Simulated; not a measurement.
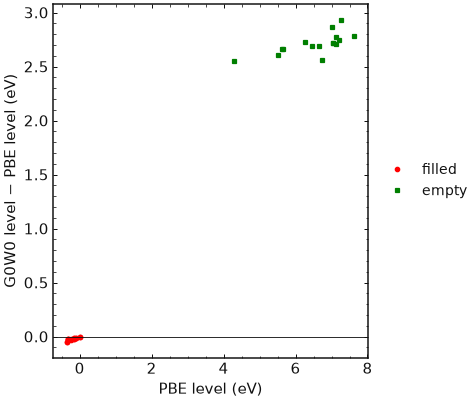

Change of each level from PBE to G0W0 against its PBE energy, both sets counted from their own valence top.

System: rocksalt RbBr, space group Fm-3m, 2 atoms in the primitive cell, relaxed with r2SCAN; cubic a = 6.922 Å. Starting point: PBE, built-in PAW set, no spin polarisation, no spin-orbit coupling, 4×4×4 k mesh, 420 eV cutoff, fixed occupations. Many-body step: G0W0 with empty bands 454, screening cutoff 180 eV and frequency treatment contour deformation.

**What does G0W0 do to the gap?**

Over the k points that were corrected, the smallest gap goes from 4.29 eV in PBE (direct at Γ) to 6.85 eV in G0W0 (direct at Γ), a change of +2.56 eV (+60 %).

**What are the quasiparticle weights at the band edges?**

The quasiparticle weight (renormalisation factor) lies between 0.80 and 0.86 for the top filled and first empty levels.

**Is the correction a rigid shift of the empty levels?**

Counted from the valence top, the lowest empty level moves by +2.56 eV at Γ, +2.66 eV at X and +2.56 eV at L; over the 8 points that were corrected the shifts run from +2.56 to +2.72 eV: a spread of 0.16 eV on a mean of 2.64 eV, so one scissor shift describes this level well.

```csv
k point,PBE direct gap (eV),G0W0 direct gap (eV)
Γ,4.29,6.85
X,5.80,8.48
L,7.07,9.65
```

Spin-orbit coupling is left out, which matters for Br. Bands, cutoffs and mesh are finite, so these values aren't at the basis limit.

Time and hardware: a run of the calculation behind this (2 atoms in its input) took 5.7 s (wall time) on one NVIDIA H100 GPU, with 2 threads of AMD EPYC 7R13 (Zen 3). The host was shared, and the program was a development build.
